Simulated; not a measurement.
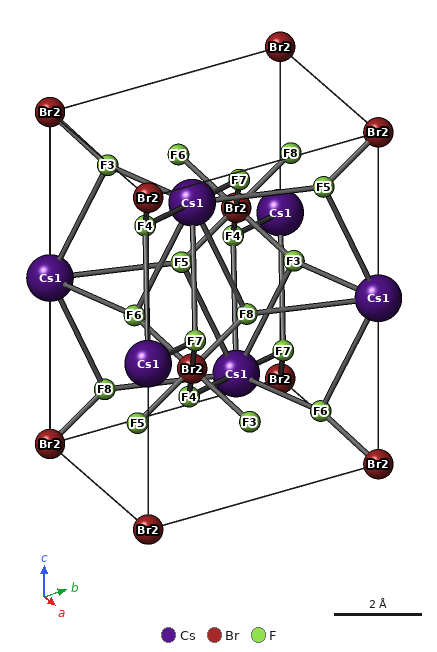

Reference structure: crystalline CsBrF6 (set up in R-3) in its unrelaxed database cell. A ball-and-stick model of the conventional cell (3 times the calculation's cell), seen slightly off an axis. Lengths and directions refer to the drawn axes.

Level of theory: DFT PBEsol, scalar-relativistic, plane waves, PAW. Set-up: plane-wave cutoff 420 eV; k-point mesh 6 × 6 × 6; occupations gaussian; smearing width 0.02 eV; no spin polarisation.

Now this is done to it. The cell is strained by −6.4 % along c and +2.6 % across it (volume −1.4 %) and the F atoms are displaced by 0.18 Å relative to the cell: F8 0.18 Å along [1 −2 1]. No relaxation follows.

**What does the calculation give for the changed structure?**

It costs 141 meV per atom. The pressure goes from 3.2 to 15.1 GPa. The principal stresses (compression positive) are 16.8 GPa along c and 14.2 GPa across it. The largest forces, 3.4 eV/Å, act on 6 atoms; on F4 it points along [−2 1 −2]. The forces point partly back along the displacements (cosine −0.50). Some distances before and after: Cs–F 3.262 → 2.998 Å, Cs–F 3.093 → 3.270 Å, Br–F 1.854 → 1.768 Å. The space group stays R-3 (No. 148).

Drawn alike, the variant:

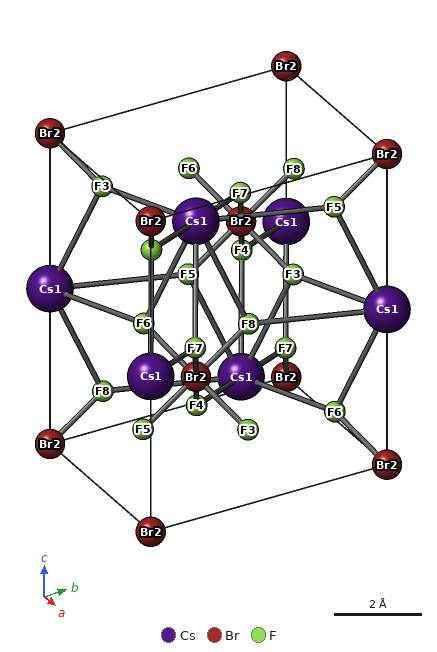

Timing: of two timed runs behind this (PBEsol single point; inputs of 8 atoms), the shorter needed 15 s of wall time and the longer 19 s, on one thread of Intel Xeon at 2.7 GHz. Launch command: `dft run input.yaml --threads 1 --pin off --max-ram 2560MiB --backend cpu --events-out ev --progress --plain --runs-dir out`. The hosts were shared, and the program was a development build.
